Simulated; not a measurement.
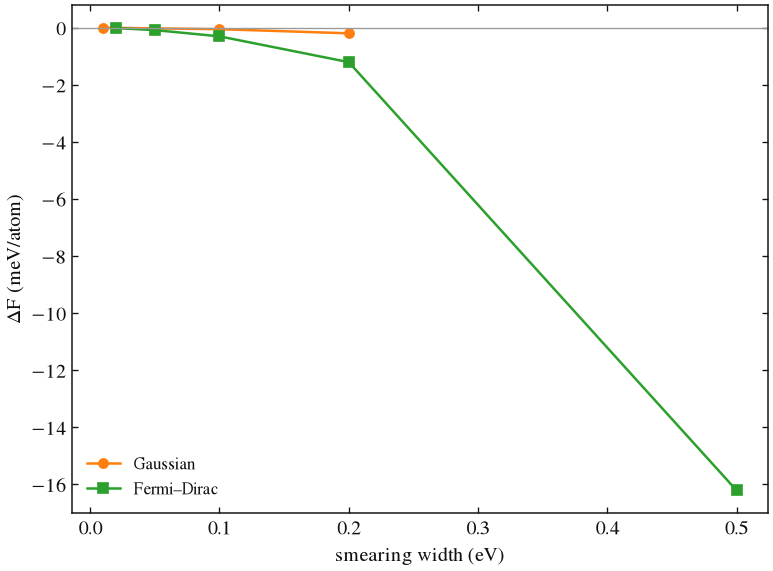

Free energy against smearing width for several smearing schemes.
C (Cmme, 4 atoms in the cell); DFT PBE, scalar-relativistic, plane waves, PAW; cutoff 420 eV, 18×18×6 k-mesh.
ΔF is counted from the tetrahedron result.

How far does each scheme shift the free energy at its largest width?

Gaussian smearing: within 1 meV/atom of zero at 0.2 eV. Fermi–Dirac smearing: −16 meV/atom at 0.5 eV.

Time and hardware: 9 timed runs behind this (PBE single point) took 8.5 to 13 s of wall time each (median 9.1 s), on one thread of Arm Neoverse V1. Shared hosts; development build.
